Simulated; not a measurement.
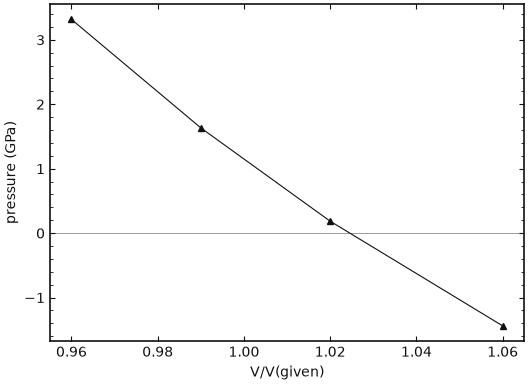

Plotted: pressure against V/V(given).

How it was computed, with an electronic-structure code: periodic Kohn-Sham DFT of a crystal at fixed atoms, scaled to the stated factor times the given cell; pressure positive in compression, energy less spherical unpolarised free atoms. Level: PBE.

### For which of these solids was it computed?
A. SiC, P6_3mc (No. 186), 10.3 Å³/atom
B. Hf, Im-3m (No. 229), 23.5 Å³/atom
C. MgSe, P6_3mc (No. 186), 26.3 Å³/atom

C, MgSe: pressure from −1.439 GPa to 3.316 GPa. The others give: SiC, pressure from −4.6 GPa to 19.5 GPa; Hf, pressure from −9.3 GPa to 0.8 GPa.

For Hf, limits of the calculation: no spin-orbit coupling on heavy atoms.

For MgSe, limits of the calculation: shape and atomic fractions are frozen while scaling, which makes layered, chain and framework solids too stiff.

For SiC, limits of the calculation: shape and atomic fractions are frozen while scaling, which makes layered, chain and framework solids too stiff.

Run times: 18 timed runs behind this needed 2 to 10 s of wall time each (median 4 s), on one thread of Intel Xeon 6975P-C (Granite Rapids) or Intel Xeon Platinum 8488C (Sapphire Rapids). The hosts were shared, so the times are rough. The program was a development build.
